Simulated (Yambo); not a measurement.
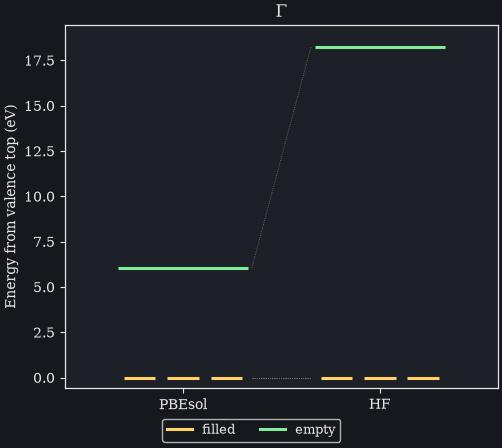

Levels at Γ in PBEsol and in HF, each set counted from its own valence top. Only the states that were corrected are drawn, so degenerate partners can be missing.

System: rocksalt KF, space group Fm-3m, 2 atoms in the primitive cell; cubic a = 5.344 Å. Starting point: PBEsol, PseudoDojo 0.4.1 SR PBEsol standard, no spin polarisation, no spin-orbit coupling, 6×6×6 k mesh, 1143 eV cutoff, fixed occupations (Yambo 5.3.0). Many-body step: HF with cutoff of exchange and Vxc 84 Ry.

Question: By how much does the gap open?

Answer: Over the k points that were corrected, the smallest gap goes from 6.06 eV in PBEsol (direct at Γ) to 18.25 eV in HF (direct at Γ), a change of +12.19 eV (+201 %).

| k point | PBEsol direct gap (eV) | HF direct gap (eV) |
| --- | --- | --- |
| Γ | 6.06 | 18.25 |

Hartree-Fock has no screening and overstates gaps by far.

Time and hardware: the Yambo run behind this (2 atoms in its input) took 0.86 s of wall time on one thread of AMD EPYC 9R45 (Zen 5). The host was shared, so the time is rough. The ground-state run before it isn't counted.
